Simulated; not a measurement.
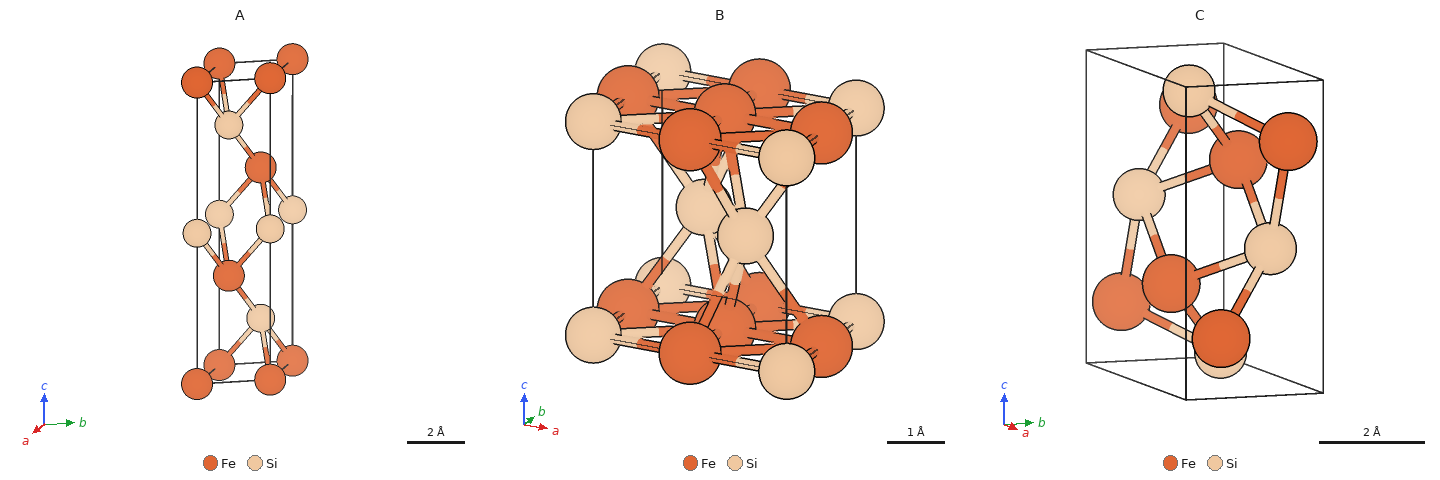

Three structures of FeSi, each relaxed to rest (conventional cells in solid outline, small ones repeated, each panel with its own scale). Method: DFT PBE, scalar-relativistic, plane waves, PAW, with collinear spins.

Name the structure in each panel.

A: 6 atoms a cell on a rhombohedral (trigonal R) lattice, R-3m; B: 6 atoms a cell on a primitive hexagonal lattice, P6/mmm; C: 8 atoms a cell on a primitive orthorhombic lattice, Pnma.

Which of these is lowest in energy, and how far above it do the others lie?

C, then B (+63 meV/atom) and A (+135 meV/atom), energies at zero smearing.

Collect the results in a table.

| panel | structure | E − E(lowest) (meV/atom) | volume (Å³/atom) | gap (eV) |
| --- | --- | --- | --- | --- |
| C | Pnma | 0 | 11.6 | metal |
| B | P6/mmm | 63 | 13.0 | metal |
| A | R-3m | 135 | 11.1 | metal |

Some of these may be structure types tried for this composition rather than known phases, and the most stable form need not be among them. Gaps are taken on the k-mesh, the band path or extra points of each run.

Time and hardware: 3 timed runs behind this (PBE cell relaxation; inputs of 2 to 8 atoms) needed 3.1 to 11 min of wall time each, on 1 to 2 threads of various Arm Neoverse and Intel Xeon processors. The hosts were shared with other jobs. The program was a development build.
